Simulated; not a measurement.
## Run report: Ta4HO, geometry relaxation (part 2 of 3)

The same run, continued: Ta4HO (slab, 6 atoms in the cell); DFT PBEsol, scalar-relativistic, plane waves, PAW, no spin polarisation; cutoff 420 eV, 10×10×1 k-mesh, Gaussian smearing of 0.1 eV. The structure derives from an entry of the Crystallography Open Database. The input holds or restrains some coordinates. It belongs to a series of runs on one base structure; here: OH put at a bridge Ta-Ta site.

Geometry of the input (Å; fractional positions):
```
2.9526  0.0000  0.0000
0.0000  2.9526  0.0000
0.0000  0.0000  26.1434
Ta 0.5000  0.5000  0.3251
Ta 0.0000  0.0000  0.4050
Ta 0.5000  0.5000  0.4895
Ta 0.0000  0.0000  0.5661
O  0.0000  0.5000  0.6373
H  -0.1263  0.4509  0.6710
```

Output, continued
```
SCF iter   1: F=—  HF=-39800.472774 eV  |F-HF|=—  |Δ(HF+E_count)|=         —  Δρ=6.95e-3  dr2=5.88e-2  ethr=9.76e-5  p=0.143 e·Å  D=1.13e-1 V/Å  ΔV_dip=-2.96 eV  dr2_dipole=9.49e-5  V_vac-E_F(+/−)=1.62/4.59 eV  ⟨swp⟩=2.0  Hψ=7662  notcnv=0  defer=23
efield: sawtooth ramp at fractional position 0.9780 (handed on by an earlier solve), width 0.0400; the density the first Hamiltonian is built on has a dipole p = 0.143 e·Å; the dipole correction subtracts the counter field D = 1.13e-1 V/Å, which shifts the + side's vacuum level by -2.96 eV against the − side's; the planar-averaged density in the ramp window peaks in size at 2.9e-6 e/Å³
preconditioner: auto → LDOS  [metal: Δε(μ)=0.024 eV  Ē_g=4.690 eV  σ=0.100 eV  W_gap=0.13  n_scr=30 (ndim 8)  ℏωp=12.3 eV  f_vac=0.560  D(μ)=5.55/eV (n_scr^D=16)  β→1.0]
SCF iter   2: F=—  HF=-39800.478574 eV  |F-HF|=—  |Δ(HF+E_count)|=   5.80e-3  Δρ=1.35e-3  dr2=3.77e-3  ethr=9.76e-5  p=0.113 e·Å  D=8.99e-2 V/Å  ΔV_dip=-2.35 eV  dr2_dipole=1.35e-4  V_vac-E_F(+/−)=2.23/4.58 eV  ⟨swp⟩=2.2  Hψ=2532  notcnv=0  defer=23
SCF iter   3: F=—  HF=-39800.478210 eV  |F-HF|=—  |Δ(HF+E_count)|=   3.64e-4  Δρ=9.21e-4  dr2=1.71e-3  ethr=6.39e-6  p=0.113 e·Å  D=8.98e-2 V/Å  ΔV_dip=-2.35 eV  dr2_dipole=3.28e-8  V_vac-E_F(+/−)=2.25/4.59 eV  ⟨swp⟩=2.0  Hψ=2594  notcnv=0  defer=29
SCF iter   4: F=—  HF=-39800.477928 eV  |F-HF|=—  |Δ(HF+E_count)|=   2.83e-4  Δρ=2.06e-4  dr2=1.57e-4  ethr=2.90e-6  p=0.111 e·Å  D=8.79e-2 V/Å  ΔV_dip=-2.30 eV  dr2_dipole=1.15e-5  V_vac-E_F(+/−)=2.29/4.59 eV  ⟨swp⟩=2.0  Hψ=2459  notcnv=0  defer=30
SCF iter   5: F=-39800.477890 eV  HF=-39800.477918 eV  |F-HF|=2.88e-5  |Δ(HF+E_count)|=   9.12e-6  Δρ=5.64e-5  dr2=2.98e-5  ethr=8.26e-8  p=0.111 e·Å  D=8.78e-2 V/Å  ΔV_dip=-2.30 eV  dr2_dipole=6.19e-6  V_vac-E_F(+/−)=2.29/4.59 eV  ⟨swp⟩=19.4  Hψ=19786  notcnv=0
SCF 4 converged in 5 iterations: F = -39800.477890 eV  dr2 = 2.98e-5
relax step   4: F+E_penalty+E_count = -39800.47788971 eV  Δ(F+E_penalty+E_count) = -8.739e-2 eV  max|allowed force component| = 5.838e-1 eV/Å  Δτ_max = 0.1949 Å  (5 SCF iters, dr2 threshold 4.87e-5 eV, accepted)
SCF iter   1: F=—  HF=-39800.522170 eV  |F-HF|=—  |Δ(HF+E_count)|=         —  Δρ=8.81e-3  dr2=2.91e-1  ethr=1.27e-3  p=0.111 e·Å  D=8.78e-2 V/Å  ΔV_dip=-2.29 eV  dr2_dipole=1.43e-2  V_vac-E_F(+/−)=2.32/4.62 eV  ⟨swp⟩=5.4  Hψ=5717  notcnv=0  defer=22
efield: sawtooth ramp at fractional position 0.9780 (handed on by an earlier solve), width 0.0400; the density the first Hamiltonian is built on has a dipole p = 0.111 e·Å; the dipole correction subtracts the counter field D = 8.78e-2 V/Å, which shifts the + side's vacuum level by -2.29 eV against the − side's; the planar-averaged density in the ramp window peaks in size at 3.7e-6 e/Å³
preconditioner: auto → LDOS  [metal: Δε(μ)=0.020 eV  Ē_g=4.715 eV  σ=0.100 eV  W_gap=0.11  n_scr=30 (ndim 8)  ℏωp=12.3 eV  f_vac=0.564  D(μ)=4.39/eV (n_scr^D=14)  β→1.0]
SCF iter   2: F=—  HF=-39800.517864 eV  |F-HF|=—  |Δ(HF+E_count)|=   4.31e-3  Δρ=2.42e-3  dr2=2.45e-2  ethr=4.94e-4  p=0.096 e·Å  D=7.64e-2 V/Å  ΔV_dip=-2.00 eV  dr2_dipole=4.71e-3  V_vac-E_F(+/−)=2.57/4.57 eV  ⟨swp⟩=2.1  Hψ=2815  notcnv=0  defer=34
SCF iter   3: F=—  HF=-39800.516449 eV  |F-HF|=—  |Δ(HF+E_count)|=   1.42e-3  Δρ=1.91e-3  dr2=8.38e-3  ethr=4.16e-5  p=0.089 e·Å  D=7.08e-2 V/Å  ΔV_dip=-1.85 eV  dr2_dipole=2.30e-5  V_vac-E_F(+/−)=2.78/4.63 eV  ⟨swp⟩=2.1  Hψ=2595  notcnv=0  defer=34
SCF iter   4: F=—  HF=-39800.514730 eV  |F-HF|=—  |Δ(HF+E_count)|=   1.72e-3  Δρ=3.04e-4  dr2=2.57e-4  ethr=1.42e-5  p=0.091 e·Å  D=7.26e-2 V/Å  ΔV_dip=-1.90 eV  dr2_dipole=3.55e-5  V_vac-E_F(+/−)=2.71/4.61 eV  ⟨swp⟩=2.0  Hψ=2527  notcnv=0  defer=34
SCF iter   5: F=-39800.514694 eV  HF=-39800.514715 eV  |F-HF|=2.06e-5  |Δ(HF+E_count)|=   1.48e-5  Δρ=7.49e-5  dr2=2.65e-5  ethr=1.69e-7  p=0.091 e·Å  D=7.22e-2 V/Å  ΔV_dip=-1.89 eV  dr2_dipole=4.05e-6  V_vac-E_F(+/−)=2.73/4.61 eV  ⟨swp⟩=19.8  Hψ=20466  notcnv=0
SCF 5 converged in 5 iterations: F = -39800.514694 eV  dr2 = 2.65e-5
relax step   5: F+E_penalty+E_count = -39800.51469438 eV  Δ(F+E_penalty+E_count) = -3.680e-2 eV  max|allowed force component| = 2.433e-1 eV/Å  Δτ_max = 0.2000 Å  (5 SCF iters, dr2 threshold 1.00e-4 eV, accepted)
SCF iter   1: F=—  HF=-39800.530979 eV  |F-HF|=—  |Δ(HF+E_count)|=         —  Δρ=5.83e-3  dr2=9.11e-2  ethr=1.18e-3  p=0.091 e·Å  D=7.22e-2 V/Å  ΔV_dip=-1.89 eV  dr2_dipole=8.24e-3  V_vac-E_F(+/−)=2.74/4.63 eV  ⟨swp⟩=4.0  Hψ=4210  notcnv=0  defer=38
efield: sawtooth ramp at fractional position 0.9780 (handed on by an earlier solve), width 0.0400; the density the first Hamiltonian is built on has a dipole p = 0.091 e·Å; the dipole correction subtracts the counter field D = 7.22e-2 V/Å, which shifts the + side's vacuum level by -1.89 eV against the − side's; the planar-averaged density in the ramp window peaks in size at 5.8e-6 e/Å³
preconditioner: auto → LDOS  [metal: Δε(μ)=0.010 eV  Ē_g=4.706 eV  σ=0.100 eV  W_gap=0.05  n_scr=30 (ndim 8)  ℏωp=12.3 eV  f_vac=0.565  D(μ)=4.71/eV (n_scr^D=16)  β→1.0]
SCF iter   2: F=—  HF=-39800.524306 eV  |F-HF|=—  |Δ(HF+E_count)|=   6.67e-3  Δρ=1.17e-3  dr2=3.47e-3  ethr=1.54e-4  p=0.083 e·Å  D=6.59e-2 V/Å  ΔV_dip=-1.72 eV  dr2_dipole=3.06e-4  V_vac-E_F(+/−)=2.89/4.62 eV  ⟨swp⟩=2.0  Hψ=2914  notcnv=0  defer=38
SCF iter   3: F=—  HF=-39800.523867 eV  |F-HF|=—  |Δ(HF+E_count)|=   4.38e-4  Δρ=5.03e-4  dr2=7.76e-4  ethr=5.88e-6  p=0.080 e·Å  D=6.35e-2 V/Å  ΔV_dip=-1.66 eV  dr2_dipole=1.57e-5  V_vac-E_F(+/−)=2.97/4.63 eV  ⟨swp⟩=2.9  Hψ=2675  notcnv=0  defer=38
SCF iter   4: F=—  HF=-39800.523677 eV  |F-HF|=—  |Δ(HF+E_count)|=   1.90e-4  Δρ=8.21e-5  dr2=4.96e-5  ethr=1.32e-6  p=0.081 e·Å  D=6.39e-2 V/Å  ΔV_dip=-1.67 eV  dr2_dipole=1.03e-5  V_vac-E_F(+/−)=2.95/4.62 eV  ⟨swp⟩=2.0  Hψ=2561  notcnv=0  defer=38
SCF iter   5: F=-39800.523676 eV  HF=-39800.523678 eV  |F-HF|=2.27e-6  |Δ(HF+E_count)|=   1.10e-6  Δρ=2.75e-5  dr2=3.45e-6  ethr=1.74e-8  p=0.080 e·Å  D=6.39e-2 V/Å  ΔV_dip=-1.67 eV  dr2_dipole=1.57e-7  V_vac-E_F(+/−)=2.96/4.63 eV  ⟨swp⟩=22.0  Hψ=21338  notcnv=0
SCF 6 converged in 5 iterations: F = -39800.523676 eV  dr2 = 3.45e-6
  Residual-converged pass: ⟨swp⟩=1.0  Hψ=2082  notcnv=0  max |occ|·‖R‖ = 7.0e-9 eV (tolerance 1.0e-8 eV)  dr2=3.45e-6  dr2_onsite=2.70e-8  max |Δocc| = 2.3e-10
relax step   6: F+E_penalty+E_count = -39800.52367587 eV  Δ(F+E_penalty+E_count) = -8.981e-3 eV  max|allowed force component| = 9.838e-2 eV/Å  Δτ_max = 0.0857 Å  (5 SCF iters, dr2 threshold 1.03e-5 eV, accepted)
SCF iter   1: F=—  HF=-39800.526291 eV  |F-HF|=—  |Δ(HF+E_count)|=         —  Δρ=2.44e-3  dr2=1.95e-2  ethr=2.26e-4  p=0.080 e·Å  D=6.39e-2 V/Å  ΔV_dip=-1.67 eV  dr2_dipole=1.71e-3  V_vac-E_F(+/−)=2.96/4.63 eV  ⟨swp⟩=2.5  Hψ=3742  notcnv=0  defer=39
efield: sawtooth ramp at fractional position 0.9780 (handed on by an earlier solve), width 0.0400; the density the first Hamiltonian is built on has a dipole p = 0.080 e·Å; the dipole correction subtracts the counter field D = 6.39e-2 V/Å, which shifts the + side's vacuum level by -1.67 eV against the − side's; the planar-averaged density in the ramp window peaks in size at 6.1e-6 e/Å³
preconditioner: auto → LDOS  [metal: Δε(μ)=0.004 eV  Ē_g=4.701 eV  σ=0.100 eV  W_gap=0.03  n_scr=30 (ndim 8)  ℏωp=12.3 eV  f_vac=0.564  D(μ)=4.79/eV (n_scr^D=16)  β→1.0]
SCF iter   2: F=—  HF=-39800.524704 eV  |F-HF|=—  |Δ(HF+E_count)|=   1.59e-3  Δρ=5.71e-4  dr2=1.40e-3  ethr=3.30e-5  p=0.080 e·Å  D=6.34e-2 V/Å  ΔV_dip=-1.66 eV  dr2_dipole=2.53e-4  V_vac-E_F(+/−)=2.97/4.62 eV  ⟨swp⟩=2.0  Hψ=2790  notcnv=0  defer=39
SCF iter   3: F=—  HF=-39800.524487 eV  |F-HF|=—  |Δ(HF+E_count)|=   2.17e-4  Δρ=2.50e-4  dr2=1.88e-4  ethr=2.36e-6  p=0.079 e·Å  D=6.27e-2 V/Å  ΔV_dip=-1.64 eV  dr2_dipole=6.96e-6  V_vac-E_F(+/−)=2.99/4.63 eV  ⟨swp⟩=2.1  Hψ=2535  notcnv=0  defer=39
SCF iter   4: F=—  HF=-39800.524453 eV  |F-HF|=—  |Δ(HF+E_count)|=   3.32e-5  Δρ=4.79e-5  dr2=2.22e-5  ethr=3.19e-7  p=0.079 e·Å  D=6.27e-2 V/Å  ΔV_dip=-1.64 eV  dr2_dipole=6.29e-6  V_vac-E_F(+/−)=2.99/4.63 eV  ⟨swp⟩=2.9  Hψ=2632  notcnv=0  defer=39
SCF iter   5: F=-39800.524453 eV  HF=-39800.524453 eV  |F-HF|=7.60e-7  |Δ(HF+E_count)|=   1.09e-7  Δρ=1.50e-5  dr2=1.31e-6  ethr=2.68e-9  p=0.079 e·Å  D=6.27e-2 V/Å  ΔV_dip=-1.64 eV  dr2_dipole=9.98e-9  V_vac-E_F(+/−)=2.99/4.63 eV  ⟨swp⟩=17.8  Hψ=19138  notcnv=0
SCF 7 converged in 5 iterations: F = -39800.524453 eV  dr2 = 1.31e-6
relax step   7: F+E_penalty+E_count = -39800.52445262 eV  Δ(F+E_penalty+E_count) = -7.767e-4 eV  max|allowed force component| = 1.204e-2 eV/Å  Δτ_max = 0.0260 Å  (5 SCF iters, dr2 threshold 1.58e-6 eV, accepted)
iter 1 solved again at ethr=2.19e-9 eV; its pass at ethr=3.10e-3 eV (dr2=1.29e-6 eV) is discarded
SCF iter   1: F=—  HF=-39800.524436 eV  |F-HF|=—  |Δ(HF+E_count)|=         —  Δρ=1.49e-5  dr2=1.30e-6  ethr=2.19e-9  p=0.079 e·Å  D=6.27e-2 V/Å  ΔV_dip=-1.64 eV  dr2_dipole=8.55e-9  V_vac-E_F(+/−)=2.99/4.63 eV  ⟨swp⟩=1.0  Hψ=4992  notcnv=0
efield: sawtooth ramp at fractional position 0.9780 (handed on by an earlier solve), width 0.0400; the density the first Hamiltonian is built on has a dipole p = 0.079 e·Å; the dipole correction subtracts the counter field D = 6.27e-2 V/Å, which shifts the + side's vacuum level by -1.64 eV against the − side's; the planar-averaged density in the ramp window peaks in size at 6.2e-6 e/Å³
preconditioner: auto → LDOS  [metal: Δε(μ)=0.012 eV  Ē_g=4.701 eV  σ=0.100 eV  W_gap=0.07  n_scr=30 (ndim 8)  ℏωp=12.3 eV  f_vac=0.564  D(μ)=4.99/eV (n_scr^D=16)  β→1.0]
SCF iter   2: F=—  HF=-39800.524454 eV  |F-HF|=—  |Δ(HF+E_count)|=   1.81e-5  Δρ=1.08e-5  dr2=7.32e-7  ethr=2.19e-9  p=0.079 e·Å  D=6.27e-2 V/Å  ΔV_dip=-1.64 eV  dr2_dipole=1.98e-7  V_vac-E_F(+/−)=2.99/4.63 eV  ⟨swp⟩=2.0  Hψ=2976  notcnv=0
SCF iter   3: F=—  HF=-39800.524454 eV  |F-HF|=—  |Δ(HF+E_count)|=   2.21e-9  Δρ=3.24e-6  dr2=1.01e-7  ethr=1.24e-9  p=0.079 e·Å  D=6.27e-2 V/Å  ΔV_dip=-1.64 eV  dr2_dipole=7.70e-9  V_vac-E_F(+/−)=2.99/4.63 eV  ⟨swp⟩=2.0  Hψ=2525  notcnv=0
SCF iter   4: F=-39800.524454 eV  HF=-39800.524454 eV  |F-HF|=2.26e-9  |Δ(HF+E_count)|=   4.56e-8  Δρ=1.02e-6  dr2=3.47e-9  ethr=1.69e-10  p=0.079 e·Å  D=6.27e-2 V/Å  ΔV_dip=-1.64 eV  dr2_dipole=2.73e-10  V_vac-E_F(+/−)=2.99/4.63 eV  ⟨swp⟩=11.1  Hψ=13441  notcnv=0
SCF 8 converged in 4 iterations: F = -39800.524454 eV  dr2 = 3.47e-9
relax step   8: F+E_penalty+E_count = -39800.52445363 eV  Δ(F+E_penalty+E_count) = -1.018e-6 eV  max|allowed force component| = 1.161e-2 eV/Å  Δτ_max = 0.0000 Å  (4 SCF iters, accepted)
```

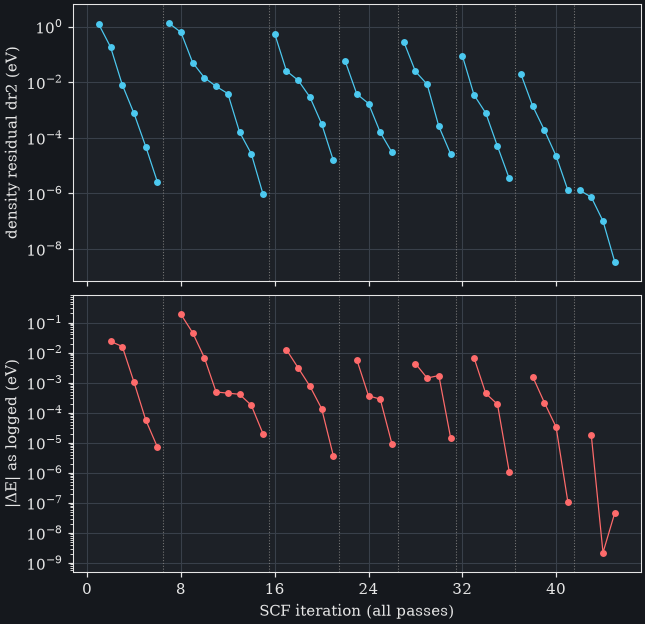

Convergence of the self-consistent field: density residual dr2 and size of the energy change against the SCF iteration. The dotted lines part the SCF passes of the relaxation: geometry steps, rejected trials and re-solves on a re-selected basis. The 8 passes take 4 to 9 iterations each, 45 in all.

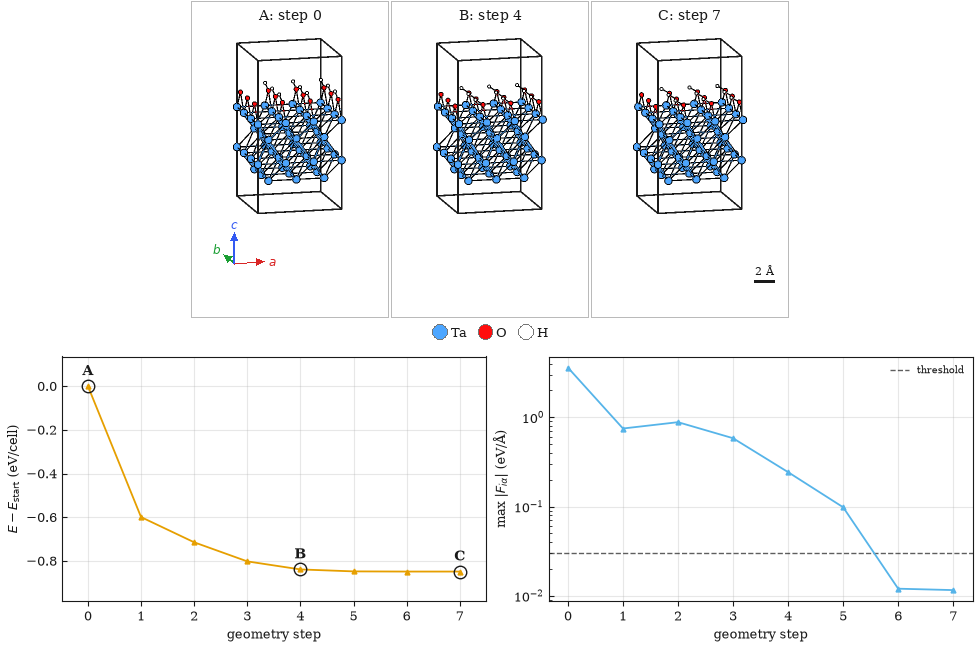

Frames of the restrained relaxation (ball-and-stick view of the 3 × 3 repeat of the cell, with the vacuum cut short, seen slightly off an axis) above the curves, on which the letters mark them (the first geometry is step 0 here and step 1 in the log).

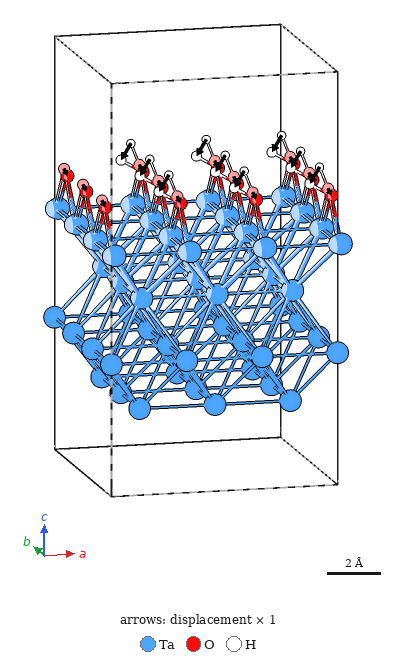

Start (faint) and end (solid) with the displacements as black arrows, at true length (ball-and-stick view of the 3 × 3 repeat of the cell, with the vacuum cut short, seen slightly off an axis). The atom that moves furthest is H6 (0.76 Å). Largest moves by element: H 0.76 Å, O 0.31 Å, Ta 0.15 Å. The lattice vectors keep their values. Distances before and after: Ta4–O5 2.375 → 2.156 Å, Ta2–Ta3 3.040 → 2.980 Å, Ta3–Ta4 2.894 → 2.943 Å, O5–H6 0.967 → 0.983 Å. Among the angles that change: Ta4–O5–H6 143.7° → 112.4°, Ta4–O5–H6 128.3° → 112.4°, Ta4–O5–Ta4 76.9° → 86.4°. The energy falls by 0.849 eV per cell of the calculation in 7 geometry steps. The largest force component left free by the constraints goes from 3.6 to 0.012 eV/Å. (Atoms are counted from 1 in the order of the input.)

The PBEsol relaxation behind this (6 atoms in its input) needed 3 min of wall time on 2 threads of Arm Neoverse V1, with a peak memory of 0.63 GiB. Command: `dft run input.yaml --threads 2 --pin off --max-ram 5120MiB --backend cpu --events-out ev --progress --plain --runs-dir out`. The host was shared, so the time is rough. The program was a development build.
